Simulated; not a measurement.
# Single-point calculation, with input and output: Ba3Ti4O11 (part 2 of 2)

Continued. System: Ba3Ti4O11 (slab, 18 atoms in the cell). Method: DFT PBEsol, scalar-relativistic, plane waves, PAW, no spin polarisation; cutoff 420 eV, 7×7×1 k-mesh, Gaussian smearing of 0.05 eV. The structure derives from an entry of the Crystallography Open Database. It belongs to a series of runs on one base structure; here: (1 0 0) slab cut from the bulk.

Geometry of the input (Å; fractional positions):
```
3.9557  0.0000  0.0000
0.0000  4.0433  0.0000
0.0000  0.0000  26.8672
Ti 0.5000  0.5201  0.2792
O  0.5000  0.9752  0.2792
O  0.0000  0.4859  0.2792
Ba 0.0000  0.0049  0.3528
O  0.5000  0.4859  0.3528
Ti 0.5000  0.5201  0.4264
O  0.5000  0.9752  0.4264
O  0.0000  0.4859  0.4264
Ba 0.0000  0.0049  0.5000
O  0.5000  0.4859  0.5000
Ti 0.5000  0.5201  0.5736
O  0.5000  0.9752  0.5736
O  0.0000  0.4859  0.5736
Ba 0.0000  0.0049  0.6472
O  0.5000  0.4859  0.6472
Ti 0.5000  0.5201  0.7208
O  0.5000  0.9752  0.7208
O  0.0000  0.4859  0.7208
```

Output, continued
```
--- Stress (GPa, compression-positive) ---
       -3.565751       0.000000      -0.000000
        0.000000      -3.344823      -0.000003
       -0.000000      -0.000003      -1.997551
  P = ⅓ Tr σ = -2.9694 GPa (-29.694 kbar)
--- Band table (eV; the first three rows and the last of 16) ---
  k-point 0: bands = ["-53.7642", "-53.7642", "-53.7394", "-53.7388", "-30.2736", "-30.2732", "-30.1538", "-30.1514", "-30.1457", "-30.1161", "-30.0805", "-30.0792", "-30.0544", "-30.0544", "-30.0013", "-30.0013", "-22.1771", "-21.9436", "-21.9317", "-14.6277", "-14.4883", "-13.9830", "-13.9431", "-13.7754", "-13.7540", "-13.6405", "-13.5599", "-13.4902", "-13.1133", "-13.1132", "-7.3920", "-7.3446", "-7.2654", "-7.1727", "-7.1501", "-7.1202", "-7.0949", "-6.9158", "-6.8544", "-1.4841", "-0.9020", "-0.2933", "-0.2790", "-0.2220", "-0.0434", "0.0060", "0.1707", "0.3960", "0.4262", "0.4304", "0.4429", "0.5857", "0.6063", "0.6227", "0.8005", "0.9387", "0.9437", "1.0505", "1.0588", "1.0719", "1.2347", "1.4455", "1.5016", "1.5903", "1.6062", "1.7957", "1.8123", "1.8504", "2.1158", "2.1463", "2.3460", "2.3480", "4.3612", "4.5690", "4.6623", "4.7242", "4.7554", "4.8457", "5.1297", "5.1308", "5.3350", "5.3826", "5.8383", "5.8558", "5.9354", "6.1107", "6.7562", "6.7768", "6.9598", "6.9615"]
  k-point 1: bands = ["-53.7641", "-53.7640", "-53.7392", "-53.7387", "-30.2732", "-30.2728", "-30.1621", "-30.1602", "-30.1460", "-30.1157", "-30.0801", "-30.0788", "-30.0624", "-30.0623", "-30.0010", "-30.0010", "-22.1578", "-21.9253", "-21.9148", "-14.5507", "-14.4728", "-13.9761", "-13.9538", "-13.7650", "-13.7413", "-13.6366", "-13.5266", "-13.4901", "-13.0981", "-13.0978", "-7.3570", "-7.3131", "-7.3105", "-7.1368", "-7.1009", "-7.0859", "-7.0588", "-6.9277", "-6.9129", "-1.5227", "-0.9667", "-0.4914", "-0.4562", "-0.3158", "-0.2932", "-0.2901", "-0.0313", "0.0096", "0.2114", "0.2966", "0.3032", "0.3309", "0.4431", "0.6546", "0.8211", "0.8770", "0.8917", "0.9663", "1.1367", "1.1490", "1.3144", "1.3427", "1.4313", "1.5303", "1.6214", "1.6805", "1.6949", "1.7980", "1.9743", "2.0301", "2.1067", "2.1337", "4.3776", "4.7429", "4.8604", "4.9752", "5.0011", "5.0507", "5.3344", "5.4063", "5.4190", "5.4824", "5.8657", "5.8944", "5.9748", "6.1669", "7.0520", "7.0849", "7.3106", "7.3125"]
  k-point 2: bands = ["-53.7638", "-53.7637", "-53.7389", "-53.7384", "-30.2724", "-30.2721", "-30.1821", "-30.1802", "-30.1451", "-30.1149", "-30.0801", "-30.0801", "-30.0793", "-30.0780", "-30.0003", "-30.0003", "-22.1140", "-21.8835", "-21.8760", "-14.5157", "-14.4009", "-13.9822", "-13.9380", "-13.7206", "-13.7149", "-13.6709", "-13.4283", "-13.4151", "-13.0424", "-13.0415", "-7.3503", "-7.3194", "-7.2403", "-7.0538", "-7.0229", "-7.0165", "-7.0062", "-6.9744", "-6.9635", "-1.6081", "-1.2420", "-1.0912", "-1.0471", "-0.8801", "-0.6737", "-0.4722", "-0.4399", "-0.3223", "-0.2553", "-0.1832", "-0.0236", "-0.0217", "0.1460", "0.2097", "0.6984", "0.8094", "0.8325", "0.8650", "1.0415", "1.0647", "1.1251", "1.4200", "1.4211", "1.4324", "1.5652", "1.6030", "1.7147", "1.8279", "1.8536", "1.8719", "1.9335", "1.9648", "4.4173", "4.7713", "5.3466", "5.4463", "5.5392", "5.5747", "5.6045", "5.8040", "5.8724", "5.9729", "5.9812", "6.0163", "6.1186", "6.2651", "7.2260", "7.4132", "7.7818", "7.7902"]
  k-point 15: bands = ["-53.7626", "-53.7626", "-53.7376", "-53.7371", "-30.2695", "-30.2692", "-30.1944", "-30.1928", "-30.1413", "-30.1359", "-30.1343", "-30.1118", "-30.0916", "-30.0915", "-30.0514", "-30.0514", "-21.9940", "-21.7654", "-21.7616", "-14.1268", "-13.9256", "-13.7605", "-13.6835", "-13.6533", "-13.5888", "-13.5321", "-12.9921", "-12.9918", "-12.8868", "-12.8867", "-8.0040", "-7.9367", "-7.8897", "-7.6266", "-7.5160", "-7.4582", "-7.4006", "-7.2928", "-7.0250", "-1.9615", "-1.8529", "-1.4447", "-1.4354", "-1.3669", "-1.3103", "-1.2951", "-1.1999", "-0.9368", "-0.9218", "-0.7960", "-0.7815", "-0.3581", "-0.2940", "-0.1886", "-0.0792", "-0.0142", "0.0141", "0.2177", "0.3597", "0.3698", "0.3754", "0.4165", "1.4976", "1.6324", "1.8503", "2.0058", "2.0914", "2.1369", "2.1399", "2.2945", "3.0281", "3.0300", "5.9328", "6.0404", "6.1000", "6.2316", "6.3413", "6.4028", "6.4368", "6.4702", "6.5731", "6.5867", "6.6164", "6.6311", "6.8798", "6.8835", "8.4122", "9.2034", "9.5299", "9.5526"]
```

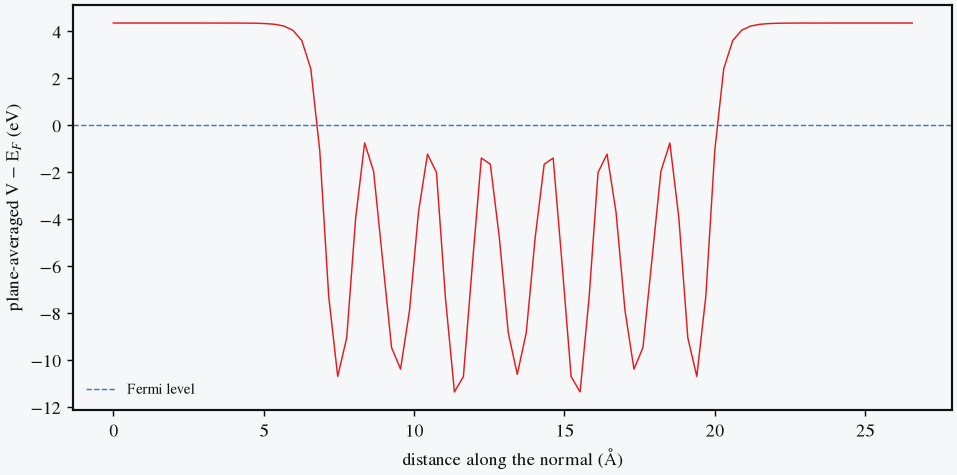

Figure 1. Plane average of the electrostatic potential energy of an electron across the cell, from the Fermi level. The vacuum level lies 4.36 eV above the Fermi level.

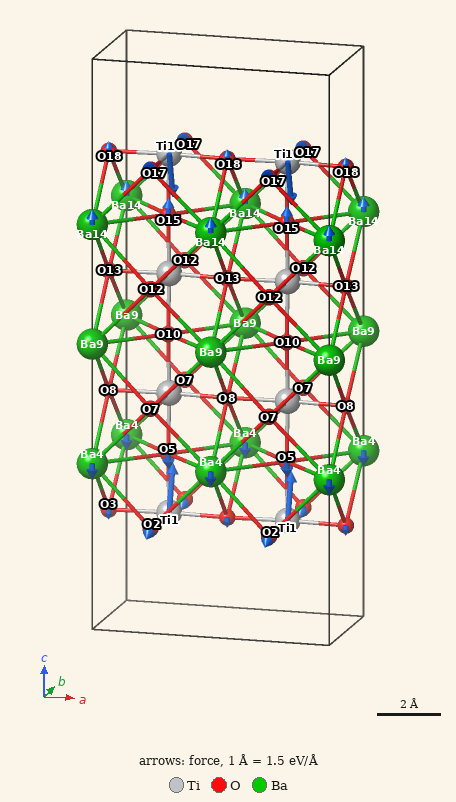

Figure 2. Forces on the atoms as blue arrows (ball-and-stick view of the 2 × 1 repeat of the cell, with the vacuum cut short, seen slightly off an axis; atoms are numbered from 1 in the order of the input); the smallest are left out. The largest act on Ti1, Ti16 (2.41 eV/Å); O2, O17 (0.83 eV/Å); O5, O15 (0.83 eV/Å); Ba4, Ba14 (0.77 eV/Å). The geometry is not a stationary point of this energy.

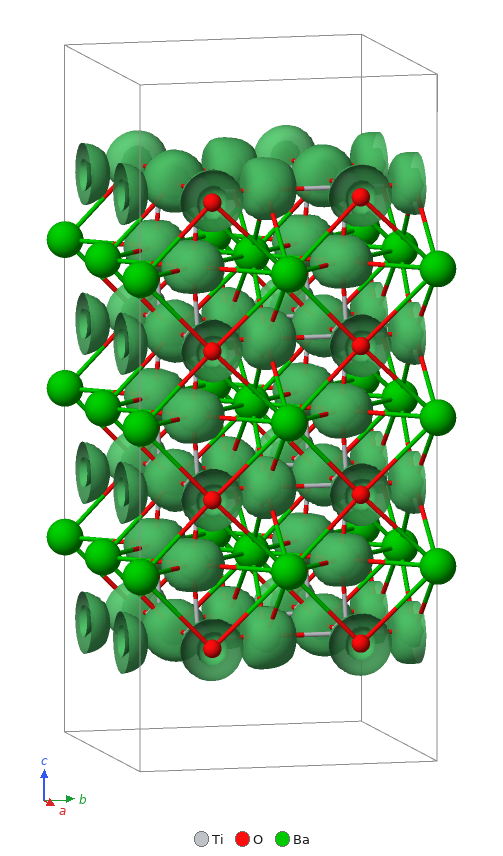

Figure 3. Isosurface of the ELF at 0.75 (green), seen slightly off an axis. Only the valence region is drawn (cores and ρ < 0.01 e/Å³ removed). Sticks mark near contacts. Profiles from the grid: Ti–O (1.84 Å): the ELF is about 0.25 at the midpoint. Ba–O (2.77 Å): the ELF is about 0.15 at the midpoint (a contact without a shared pair). The fields are those of the smooth PAW valence density.

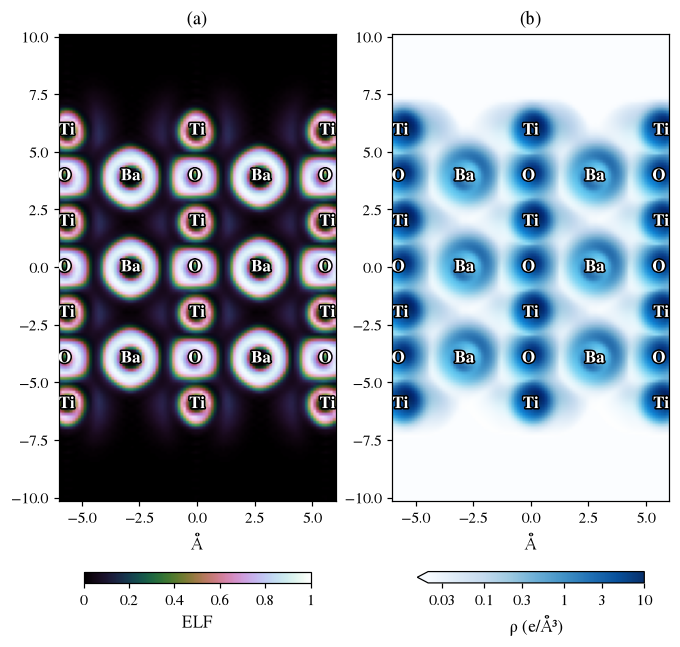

Figure 4. (a) ELF; (b) valence charge density (pseudo) on the (11̄0) plane of the calculation cell, a cut from vacuum to vacuum. The section cuts through Ti, Ba and O sites. Ba–O (2.77 Å): ρ is about 0.22 e/Å³ halfway; the ELF is about 0.15 at the midpoint (a largely ionic contact). Ti–O (1.98 Å): ρ is about 0.64 e/Å³ halfway; the ELF is about 0.20 at the midpoint. Ba–O (2.88 Å): ρ at the midpoint is about 0.18 e/Å³; the ELF is about 0.10 at the midpoint (ionic bonding with no shared pair). The density dies away to nearly zero in the vacuum. The strong features right at Ti and Ba lie inside the PAW spheres (semicore, d or f shells) and say nothing about bonding.

Summary

- outcome: converged
- electrons treated: 144
- free energy: −33679.5301 eV
- vacuum level above the Fermi level, top face: 4.36 eV
- vacuum level above the Fermi level, bottom face: 4.36 eV
- Fermi energy: 3.697 eV
- gap on the k-point mesh: 1.33 eV
- vacuum level above the Fermi level (upper face): 4.36 eV
- largest force (length of the vector): 2.405 eV/Å
- wall time: 49 s (CPU time 95 s)
- peak memory: 1.1 GiB

Warnings of the run: the exchange-correlation potential is rough where the density is thin.

Hardware: 2 threads of Intel Xeon Platinum 8375C (Ice Lake). The host was shared, and the program was a development build.
